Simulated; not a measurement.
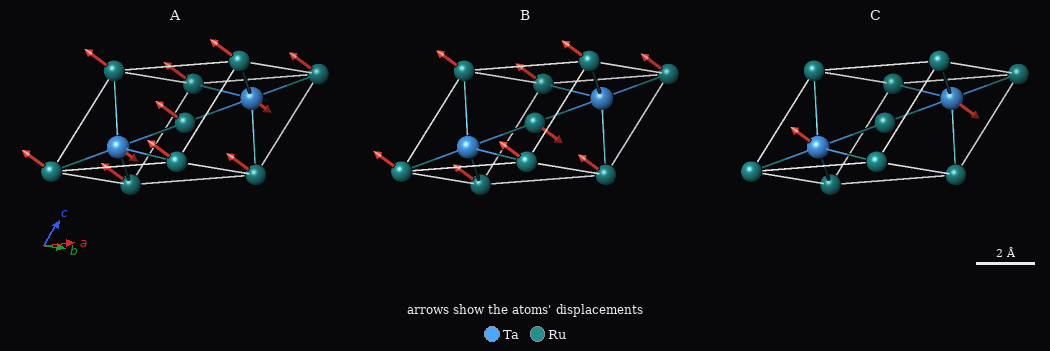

Three modes of a crystal of TaRu at the zone centre of a doubled cell, in no order (one member of each degenerate set). The red arrows give the relative displacements of the atoms. A ball-and-stick model of the cell of the calculation, seen from a free direction.

All numbers below come from DFT PBEsol, scalar-relativistic, plane waves, PAW. Set-up: plane-wave cutoff 420 eV; k-point mesh 16 × 16 × 16; occupations gaussian; smearing width 0.15 eV; no spin polarisation.

**Rank the modes by frequency, softest first.**

B (85 cm⁻¹), C (124 cm⁻¹), A (143 cm⁻¹). B, triply degenerate: The Ta atoms stay at rest; all motion is along [1 1 −1] of the drawn cell; atoms of one kind move against one another, with no net shift of their sublattice. C, triply degenerate: The Ru atoms stay at rest; all motion is along [1 1 −1] of the drawn cell; atoms of one kind move against one another, with no net shift of their sublattice. A, triply degenerate: The Ru sublattice moves against the Ta sublattice, along [1 1 −1] of the drawn cell; the kinetic energy is shared as Ru 64 %, Ta 36 %. The crystal is metallic in this run.

Cost: the PBEsol phonon run behind this needed 56 s (wall time) on 2 threads of AMD EPYC 7R43 (Zen 3), with a peak memory of 0.93 GiB. The command was `dft run input.yaml --threads 2 --pin off --max-ram 5120MiB --backend cpu --events-out ev --progress --plain --runs-dir out`. The host was shared, so the time is rough. The program was a development build.
